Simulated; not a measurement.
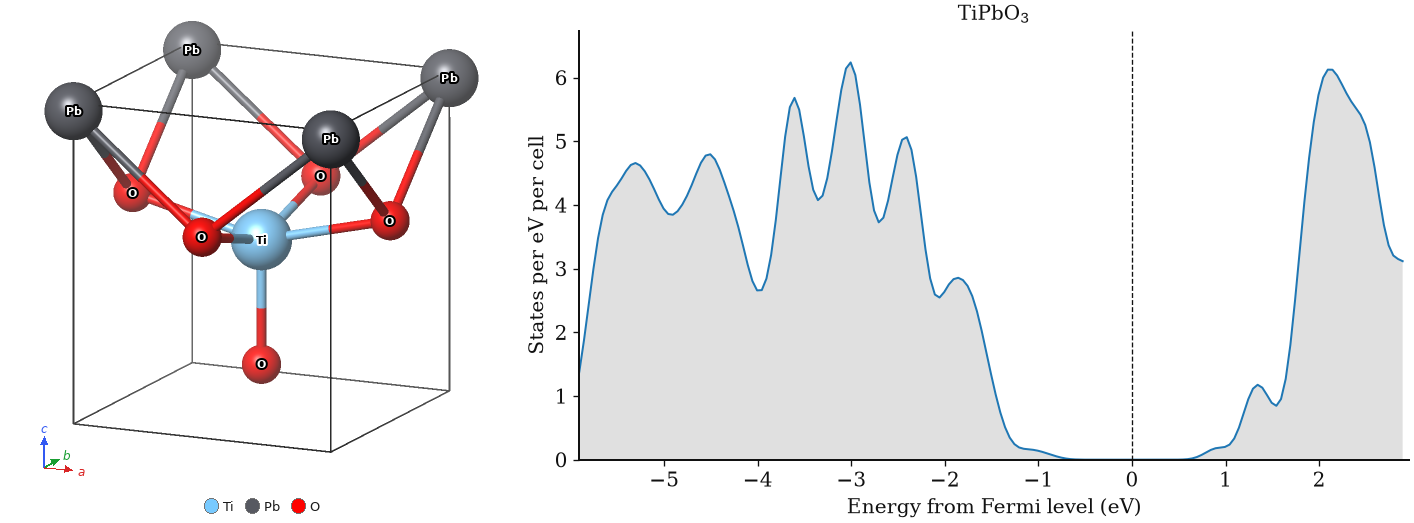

Density of states, beside the structure. Energies are counted from the Fermi level, put mid-gap where there is a gap. The curve is built from the levels of the k mesh with Gaussians 0.3 eV wide, which also blur the band edges.

Calculation on TiPbO₃, space group P4mm (No. 99), 5 atoms in the cell; a = 3.84 Å, b = 3.84 Å, c = 4.48 Å, α = 90.00°, β = 90.00°, γ = 90.00°.

Method: DFT, PBE with spin-orbit coupling, plane waves, PAW, 6×6×6 k mesh.

### Is there a gap at the Fermi level, and how wide?

There is a gap; over the k points computed it is 1.81 eV (indirect; the smallest direct gap is 2.73 eV).

Cost: the run behind this (5 atoms in its input) took 28 s (wall time) on 4 threads of Arm Neoverse N1, with a peak memory of 0.81 GiB. The host was shared, and the program was a development build.
